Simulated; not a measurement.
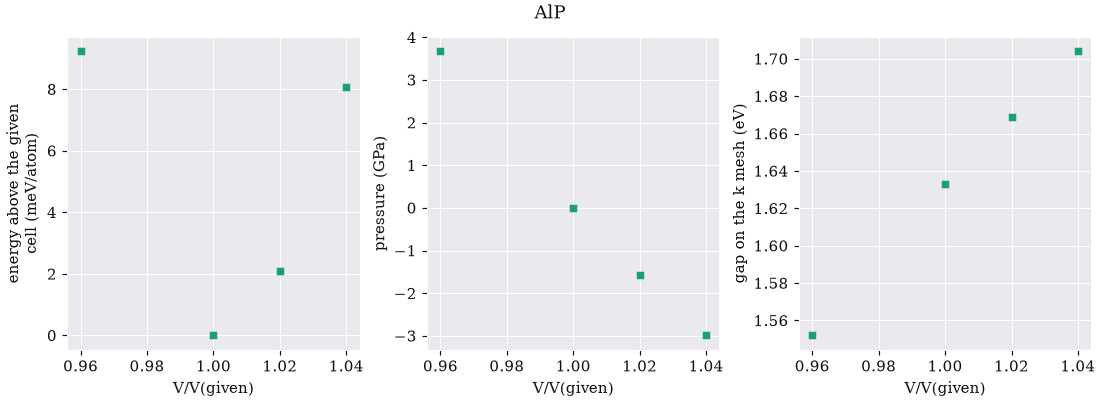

The plot gives the computed energy above the given cell, pressure and gap on the k mesh against V/V(given) for AlP, space group F-43m (No. 216).

Cell as given: a = 3.895 Å, b = 3.895 Å, c = 3.895 Å, α = 60.00°, β = 60.00°, γ = 60.00°; 2 atoms.

How it was computed, with an electronic-structure code: plane-wave density functional theory, PAW datasets, Gaussian smearing 0.05 eV: equation of state, the given cell scaled in volume with shape and atoms relaxed at each volume (as far as symmetry leaves them free); third-order Birch-Murnaghan fit. Level: PBE, no spin polarisation.

```csv
setting,value
PAW set,soft_2
wave cutoff,420 eV
k mesh,10×10×10
symmetry use,detected
```

V(given) is 20.89 Å³/atom.

The point at V/V(given) 0.98 is left out of the plot. What does the calculation give there?

```
V/V(given)  energy above the given cell (meV/atom)  pressure (GPa)  gap on the k mesh (eV)
      0.98                                    2.22           1.739                   1.594
```

Cost: 5 of the runs behind this (PBE single point; inputs of 2 atoms) took 0.84 to 11 s of wall time each (median 0.87 s), on 2 threads of Arm Neoverse V2. The hosts were shared, so the times are rough. The program was a development build.
